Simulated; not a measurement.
# ZnWO4 (P2/c): reference runs

Aim: a first look at ZnWO4 with PBEsol, on the cell as given and on a disturbed one.

Program: an electronic-structure code. These are calculated values, not measurements. Logs are shortened: lines on timing, memory, paths and dates and some standing lists are left out, and cuts for length are marked.

## (1) The crystal as given

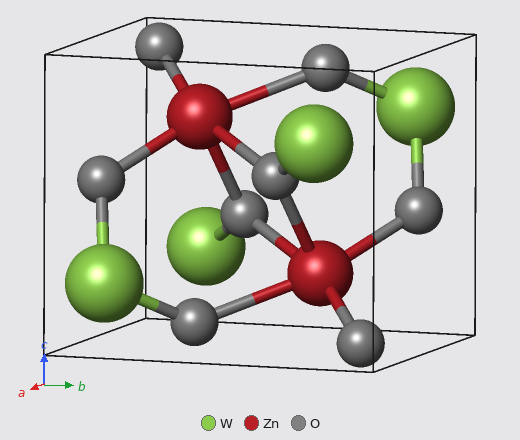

The structure, seen slightly off an axis (tungsten green, zinc red, oxygen grey).

## (2) Single point, PBEsol

Contents of input.yaml:

```yaml
crystal:
  lattice:
    - [4.6986, 0.0, 0.0]
    - [0.0, 5.7293, 0.0]
    - [-0.052988409, 0.0, 4.9364156144]
  atoms:
    - { symbol: W, position: [0.0, 0.81742, 0.75] }
    - { symbol: W, position: [0.0, 0.18258, 0.25] }
    - { symbol: Zn, position: [0.5, 0.316, 0.75] }
    - { symbol: Zn, position: [0.5, 0.684, 0.25] }
    - { symbol: O, position: [0.2565, 0.6223, 0.8996] }
    - { symbol: O, position: [0.7435, 0.6223, 0.6004] }
    - { symbol: O, position: [0.7435, 0.3777, 0.1004] }
    - { symbol: O, position: [0.2565, 0.3777, 0.3996] }
    - { symbol: O, position: [0.2169, 0.8949, 0.4363] }
    - { symbol: O, position: [0.7831, 0.8949, 0.0637] }
    - { symbol: O, position: [0.7831, 0.1051, 0.5637] }
    - { symbol: O, position: [0.2169, 0.1051, 0.9363] }
hamiltonian:
  xc: pbesol
  pseudopotentials: { kind: paw }
kpoints:
  mp_grid: { grid: [6, 5, 6] }
scf:
  occupations: { method: fermi_dirac, width: 0.05 }
output:
  forces: true
  stress: true
  eigenvalues: true
```

Potentials or basis: built-in PAW.

The run is started by

```sh
$ dft run input.yaml --threads 4 --pin off --max-ram 11264MiB --backend cpu --events-out ev --progress --plain --runs-dir out
```

The log of the run:

```text
Warning: RAYON_NUM_THREADS=4 ignored (pool sized by the plan → 4); use --threads N
Engine: dft, x86_64-unknown-linux-gnu
Pseudopotentials: kind: paw
Pseudopotential: W, paw, valence charge 14, recommended cutoff 420 eV (normal), W.paw
Pseudopotential: Zn, paw, valence charge 12, recommended cutoff 420 eV (normal), Zn.paw
Pseudopotential: O, paw, valence charge 6, recommended cutoff 420 eV (normal), O.paw
Functional definition: PBEsol
  exchange = pbesol_x
  correlation = pbesol_c
Crystal: 12 atoms, lattice volume = 132.887 Å³
Basis set: ecut = 420 eV, 2605 PW (Γ), exchange–correlation on 64×80×72 points (8 copies of the dense FFT grid, shifted against one another)
Bands: 62, of which v1, the nominal top of the filled ones, is band 50 counted from 1 (49 counted from 0)
Symmetry: 4 space group operations
Space group: P2/c (ITA 13), of the structure as read, at distance tolerance 5.1e-5 Å
k-points: 60 of 180
Non-local potential: W, projectors of the file, l = 0: 3, l = 1: 2, l = 2: 2, l = 3: 1
Non-local potential: Zn, projectors of the file, l = 0: 2, l = 1: 2, l = 2: 3, l = 3: 1
Non-local potential: O, projectors of the file, l = 0: 2, l = 1: 2, l = 2: 1
PAW form: soft (Blöchl's): semilocal exchange-correlation on the pseudo side does not see the compensation charge
PAW frozen core: W, regenerated for the run's functional, and the local potential with it (the file was generated under x = pbe(κ = 0.804, μ = 0.2195149727645171), c = pbe(β = 0.06672455060314922))
PAW frozen core: Zn, regenerated for the run's functional, and the local potential with it (the file was generated under x = pbe(κ = 0.804, μ = 0.2195149727645171), c = pbe(β = 0.06672455060314922))
PAW frozen core: O, regenerated for the run's functional, and the local potential with it (the file was generated under x = pbe(κ = 0.804, μ = 0.2195149727645171), c = pbe(β = 0.06672455060314922))
PAW one-centre angular grid: W, 590 points (default); XC on 64 Gauss nodes
PAW one-centre angular grid: Zn, 590 points (default); XC on 64 Gauss nodes
PAW one-centre angular grid: O, 110 points (default); XC on 64 Gauss nodes
Initial density: superposition of atomic densities (neutral atoms: chi_scale 0, normalization atom), corrected by the library's trained network
Initial wavefunctions: pseudopotential atomic-orbital guess
Functional: x = pbesol(κ = 0.804, μ = 0.12345679012345678), c = pbesol(β = 0.046)
SCF iter   1: F=—  HF=-31565.147686 eV  |F-HF|=—  |Δ(HF+E_count)|=         —  Δρ=1.89e-2  dr2=4.10e-1  ethr=1.77e-3  ⟨swp⟩=6.1  Hψ=15008  notcnv=0  defer=4
preconditioner: auto → Resta (q_TF=auto, 2.602 Å⁻¹)  ε∞=7.4  [insulator: Δε(μ)=2.743 eV  Ē_g=11.628 eV  σ=0.050 eV  W_gap=1.00  n_scr=38 (ndim 8)  ℏωp=29.5 eV  f_vac=0.028  D(μ)=0.00/eV (n_scr^D=0)  ε∞_Penn≈7.4]
SCF iter   2: F=—  HF=-31565.064601 eV  |F-HF|=—  |Δ(HF+E_count)|=   8.31e-2  Δρ=4.99e-3  dr2=4.17e-2  ethr=4.10e-4  ⟨swp⟩=2.7  Hψ=6978  notcnv=0  defer=350
SCF iter   3: F=—  HF=-31565.058264 eV  |F-HF|=—  |Δ(HF+E_count)|=   6.34e-3  Δρ=1.76e-3  dr2=3.61e-3  ethr=4.17e-5  ⟨swp⟩=2.0  Hψ=5753  notcnv=0  defer=170
automatic band count: iteration 3 solves 59 bands in place of 62: the levels show a gap, and the empty bands left out lie too high to hold charge; the band table lists the bands solved (type scf.n_extra_bands for more)
SCF iter   4: F=—  HF=-31565.058204 eV  |F-HF|=—  |Δ(HF+E_count)|=   5.94e-5  Δρ=8.48e-4  dr2=8.99e-4  ethr=3.61e-6  ⟨swp⟩=2.0  Hψ=6095  notcnv=0  defer=110
automatic band count: iteration 4 solves 58 bands in place of 59: the levels show a gap, and the empty bands left out lie too high to hold charge; the band table lists the bands solved (type scf.n_extra_bands for more)
SCF iter   5: F=—  HF=-31565.058080 eV  |F-HF|=—  |Δ(HF+E_count)|=   1.24e-4  Δρ=2.52e-4  dr2=6.11e-5  ethr=8.99e-7  ⟨swp⟩=2.0  Hψ=5367  notcnv=0  defer=110
SCF iter   6: F=—  HF=-31565.057919 eV  |F-HF|=—  |Δ(HF+E_count)|=   1.61e-4  Δρ=9.65e-5  dr2=9.38e-6  ethr=6.11e-8  ⟨swp⟩=2.0  Hψ=5375  notcnv=0  defer=110
SCF iter   7: F=—  HF=-31565.057919 eV  |F-HF|=—  |Δ(HF+E_count)|=   7.46e-7  Δρ=3.51e-5  dr2=2.20e-6  ethr=9.38e-9  ⟨swp⟩=2.0  Hψ=5386  notcnv=0  defer=110
SCF iter   8: F=—  HF=-31565.057919 eV  |F-HF|=—  |Δ(HF+E_count)|=   7.39e-7  Δρ=1.81e-5  dr2=6.04e-7  ethr=2.20e-9  ⟨swp⟩=2.4  Hψ=6046  notcnv=0  defer=110
SCF iter   9: F=-31565.057919 eV  HF=-31565.057919 eV  |F-HF|=1.17e-8  |Δ(HF+E_count)|=   3.99e-8  Δρ=5.01e-6  dr2=4.91e-8  ethr=1.00e-10  ⟨swp⟩=8.8  Hψ=15318  notcnv=0
SCF 1 converged in 9 iterations: F = -31565.057919 eV  dr2 = 4.91e-8
SCF converged after 9 iterations
Free energy (F): -31565.057919 eV
Harris-Foulkes:  -31565.057919 eV  (|F-HF|=1.17e-8)
Internal energy: -31565.057919 eV  (E = F + TS)
E sigma→0 (E₀):  -31565.057919 eV
Fermi energy:    9.993408 eV
--- Per-component energies (eV) ---
  E_band       = -393.256523
  E_kinetic    = 2548.559558
  E_local      = -7868.377689  (includes V_loc(G=0)·N_el)
  E_nonlocal   = 1632.796376
  E_hartree    = 2981.286047
  E_xc         = -1375.369846
  E_vxc        = -1318.166266  (∫ρ·V_xc dr)
  E_paw        = -21683.216942  (= ΣΔE_a)
  E_vpaw       = -1350.660095  (= ΣTr[D̂ρ^β])
  E_aug_tail   = 0.018690  (compensation charges beyond the density's cutoff)
  E_ewald      = -7803.074710
  E_core_change = 2.320597  (= ΣΔE_core)
  E_smearing   = -0.000000  (= −TS)
  E_closure    = -0.000000  (closes the sum)
  Σ components = -31565.057919   (vs F -31565.057919, Δ=0.00e0)
--- Forces (eV/Å), atoms counted from 1 ---
  atom   1  W      0.00000000    -0.03107582     0.00000000
  atom   2  W      0.00000000     0.03107582     0.00000000
  atom   3  Zn     0.00000000     0.13888209     0.00000000
  atom   4  Zn     0.00000000    -0.13888209     0.00000000
  atom   5  O     -0.01701832     0.11789612     0.05938843
  atom   6  O      0.01701832     0.11789612    -0.05938843
  atom   7  O      0.01701832    -0.11789612    -0.05938843
  atom   8  O     -0.01701832    -0.11789612     0.05938843
  atom   9  O     -0.12881160     0.00189187     0.03761136
  atom  10  O      0.12881160     0.00189187    -0.03761136
  atom  11  O      0.12881160    -0.00189187    -0.03761136
  atom  12  O     -0.12881160    -0.00189187     0.03761136
  max |Σ_I F_I| component: 6.94e-18 eV/Å
--- Stress (GPa, compression-positive) ---
       -2.987253       0.000000       0.058542
        0.000000      -2.561935       0.000000
        0.058542       0.000000      -3.193399
  P = ⅓ Tr σ = -2.9142 GPa (-29.142 kbar)
--- Band table (eV; the first three rows and the last of 60) ---
  k-point 0: bands = ["-65.6059", "-65.5983", "-30.0147", "-29.9830", "-29.9577", "-29.8883", "-29.8872", "-29.8366", "-9.7875", "-8.4726", "-8.3286", "-8.1616", "-8.1390", "-8.0616", "-7.7972", "-7.6480", "2.2111", "2.4522", "2.7475", "2.9409", "3.2215", "3.4305", "3.4802", "3.6233", "3.7682", "4.2461", "4.3292", "4.4626", "4.4661", "4.6376", "4.7665", "4.9282", "4.9469", "5.0066", "5.5784", "5.6168", "5.7226", "6.2688", "6.2843", "6.4266", "6.5668", "6.7541", "7.0144", "7.2908", "7.4528", "7.6786", "7.7780", "8.1248", "8.1856", "8.2190", "11.8321", "12.2835", "12.3105", "12.3223", "13.0319", "13.3417", "13.8658", "15.5782"]
  k-point 1: bands = ["-65.6054", "-65.5988", "-30.0145", "-29.9878", "-29.9539", "-29.9042", "-29.8709", "-29.8368", "-9.6896", "-8.4916", "-8.3779", "-8.2656", "-8.0856", "-8.0240", "-7.8191", "-7.6635", "2.2883", "2.5110", "2.7821", "3.0163", "3.0223", "3.4287", "3.4780", "3.5737", "3.8241", "4.0375", "4.2771", "4.4877", "4.5555", "4.6523", "4.6825", "4.8964", "5.0646", "5.2446", "5.5661", "5.6734", "5.6902", "6.2097", "6.2770", "6.3145", "6.5958", "6.7390", "7.1126", "7.1297", "7.4089", "7.7221", "7.8122", "8.0490", "8.1874", "8.3954", "11.9324", "12.0691", "12.2243", "12.2974", "13.0642", "13.1376", "14.2496", "15.5546"]
  k-point 2: bands = ["-65.6040", "-65.6002", "-30.0128", "-29.9977", "-29.9449", "-29.9193", "-29.8557", "-29.8387", "-9.4144", "-8.6092", "-8.4867", "-8.4493", "-8.0041", "-7.9517", "-7.8320", "-7.7086", "2.3681", "2.4017", "2.8559", "3.0562", "3.2504", "3.3825", "3.4455", "3.4620", "3.8858", "4.1099", "4.2889", "4.3975", "4.5027", "4.5621", "4.7507", "4.9204", "5.0524", "5.2651", "5.4303", "5.5321", "5.7331", "6.1557", "6.2036", "6.5279", "6.5319", "6.7655", "7.0593", "7.0802", "7.5052", "7.8167", "7.8435", "8.0049", "8.2882", "8.4503", "11.8567", "12.0284", "12.2220", "12.2487", "12.7347", "12.9261", "14.9455", "15.4533"]
  k-point 59: bands = ["-65.6021", "-65.6021", "-30.0093", "-30.0093", "-29.9338", "-29.9338", "-29.8430", "-29.8430", "-8.8149", "-8.8149", "-8.5235", "-8.5235", "-8.1068", "-8.1068", "-7.8112", "-7.8112", "2.5633", "2.5633", "2.9416", "2.9416", "3.1708", "3.1708", "3.4777", "3.4777", "4.1458", "4.1458", "4.2750", "4.2750", "4.4406", "4.4406", "4.7156", "4.7156", "5.3208", "5.3208", "5.5902", "5.5902", "5.7942", "5.7942", "6.4341", "6.4341", "6.8155", "6.8155", "7.2564", "7.2564", "7.4396", "7.4396", "7.6961", "7.6961", "8.1447", "8.1447", "12.1561", "12.1561", "12.3821", "12.3821", "12.8964", "12.8964", "14.9864", "14.9864"]
```

It took 6.9 s on 4 threads of Intel Xeon Platinum 8488C (Sapphire Rapids), shared host; peak memory 0.79 GiB.

What came out:

```yaml
Free_energy: -31565.0579 eV
Pressure: -2.9 GPa
Largest_force: 0.139 eV/Å
Band_gap_on_the_k_mesh: 2.93 eV, indirect (least direct gap 2.96 eV)
```

Forces in eV/Å, atoms in the order of the input:
```
W    0.000 -0.031  0.000
W    0.000  0.031  0.000
Zn   0.000  0.139  0.000
Zn   0.000 -0.139  0.000
O   -0.017  0.118  0.059
O    0.017  0.118 -0.059
O    0.017 -0.118 -0.059
O   -0.017 -0.118  0.059
O   -0.129  0.002  0.038
O    0.129  0.002 -0.038
O    0.129 -0.002 -0.038
O   -0.129 -0.002  0.038
```

Caveat: odd divisions of the mesh miss points on the zone boundary, where band edges often lie, so the gap on the mesh can be too wide; the pressure holds a Pulay correction of +0.8 GPa for the finite cutoff; spin-orbit coupling is left out, which moves the levels of the heavy elements.

## (3) Single point, PBEsol (atoms moved at random, drawn with an rms of 0.05 Å)

Contents of input.yaml:

```yaml
crystal:
  lattice:
    - [4.6986, 0.0, 0.0]
    - [0.0, 5.7293, 0.0]
    - [-0.052988409, 0.0, 4.9364156144]
  atoms:
    - { symbol: W, position: [-0.011281, 0.809766, 0.751158] }
    - { symbol: W, position: [-0.004751, 0.188349, 0.252194] }
    - { symbol: Zn, position: [0.503554, 0.311572, 0.744514] }
    - { symbol: Zn, position: [0.495074, 0.681166, 0.241774] }
    - { symbol: O, position: [0.250934, 0.619903, 0.893084] }
    - { symbol: O, position: [0.73103, 0.616691, 0.595891] }
    - { symbol: O, position: [0.742575, 0.377927, 0.096574] }
    - { symbol: O, position: [0.265252, 0.371924, 0.398906] }
    - { symbol: O, position: [0.220575, 0.891191, 0.440729] }
    - { symbol: O, position: [0.781552, 0.889332, 0.069618] }
    - { symbol: O, position: [0.775021, 0.108762, 0.554834] }
    - { symbol: O, position: [0.232378, 0.103578, 0.936774] }
hamiltonian:
  xc: pbesol
  pseudopotentials: { kind: paw }
kpoints:
  mp_grid: { grid: [6, 5, 6] }
scf:
  occupations: { method: fermi_dirac, width: 0.05 }
output:
  forces: true
  stress: true
  eigenvalues: true
```

Potentials or basis: built-in PAW.

The run is started by

```sh
$ dft run input.yaml --threads 4 --pin off --max-ram 11264MiB --backend cpu --events-out ev --progress --plain --runs-dir out
```

Run time: 15 s. Hardware: 4 threads of Intel Xeon Platinum 8488C (Sapphire Rapids), shared host; peak memory 0.88 GiB.

Results (log left out):

| Property | Result |
| --- | --- |
| Free energy | -31564.8080 eV |
| Pressure | -4.5 GPa |
| Largest force | 2.210 eV/Å |
| Band gap on the k mesh | 2.80 eV, direct |

Forces in eV/Å, atoms in the order of the input:
```
W    0.880  0.885 -0.632
W    1.559 -1.372 -0.755
Zn  -0.374  0.138  0.187
Zn  -0.273  0.009  0.257
O   -0.136 -0.099  0.255
O    0.493  0.404  0.194
O   -0.090  0.265 -0.259
O   -0.554  0.112 -0.123
O   -1.020  0.058  0.340
O    0.543  0.349 -0.556
O    0.575 -0.539  0.397
O   -1.604 -0.209  0.695
```

Stress tensor (GPa, compression positive):
```
-5.27 -1.47  1.78
-1.47 -3.37 -0.52
 1.78 -0.52 -4.79
```

Levels at points of the mesh, in eV from the valence-band top:
| k point | band 47 | band 48 | band 49 | band 50 | band 51 | band 52 | band 53 | band 54 |
| --- | --- | --- | --- | --- | --- | --- | --- | --- |
| (0.00, 0.00, 0.00) | -0.75 | -0.34 | -0.32 | -0.15 | 3.28 | 3.70 | 3.72 | 3.77 |
| (0.00, 0.00, -0.50) | -0.47 | -0.46 | -0.18 | -0.10 | 3.21 | 3.28 | 3.68 | 3.76 |
| (-0.50, 0.00, 0.00) | -0.46 | -0.33 | -0.23 | -0.08 | 3.49 | 3.52 | 3.52 | 3.97 |
| (-0.50, 0.00, -0.50) | -0.48 | -0.43 | -0.27 | -0.22 | 3.53 | 3.64 | 3.83 | 3.84 |

Caveat: odd divisions of the mesh miss points on the zone boundary, where band edges often lie, so the gap on the mesh can be too wide; the pressure holds a Pulay correction of +0.8 GPa for the finite cutoff; spin-orbit coupling is left out, which moves the levels of the heavy elements. A k mesh can miss the band edges.

## (4) Against experiment

Step 2. The gap isn't set beside the measured one, since this odd mesh misses points on the zone boundary.
